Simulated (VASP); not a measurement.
The compound is ZrO2 (space group P4_2/mnm, No. 136), taken as a cell listed in the Materials Project, as set up for an electronic-structure calculation.

Space group P4_2/mnm (No. 136). a = 4.868 Å, b = 4.868 Å, c = 3.259 Å, α = 90.00°, β = 90.00°, γ = 90.00°
```json
{"atom": "Zr", "site": "2a", "symmetry": "m.mm", "x": "0.5000", "y": "0.5000", "z": "0.5000"}
{"atom": "O", "site": "4g", "symmetry": "m.2m", "x": "0.3056", "y": "0.6944", "z": "0.0000"}
```

Describe how the polyhedra about Zr are linked (bonds: O–Zr below 2.4 Å).

Zr: ZrO6 octahedron, sharing edges with two neighbours and corners with eight neighbours.

They form a three-dimensional framework of corner- and edge-sharing octahedra.

Centre to centre across a shared edge: 3.26 Å; across a shared corner: 3.81 Å.

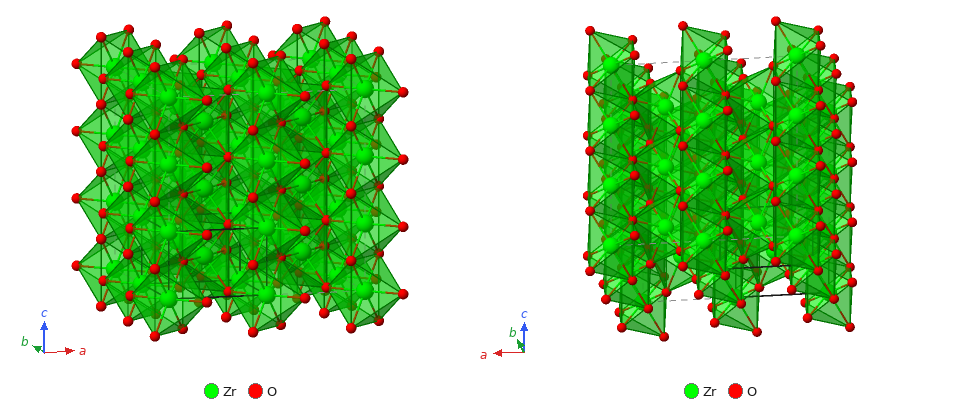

Polyhedra are drawn about Zr (bonds: O–Zr below 2.4 Å); other atoms are plain spheres. Two views of the same piece.

Run time: the PBE single point behind this (6 atoms in its input) took 70 s of wall time on one MPI rank of AMD EPYC 9R14 (Zen 4). Launch command: `mpirun -np 1 vasp_std > vasp.out`. The host was shared with other jobs.
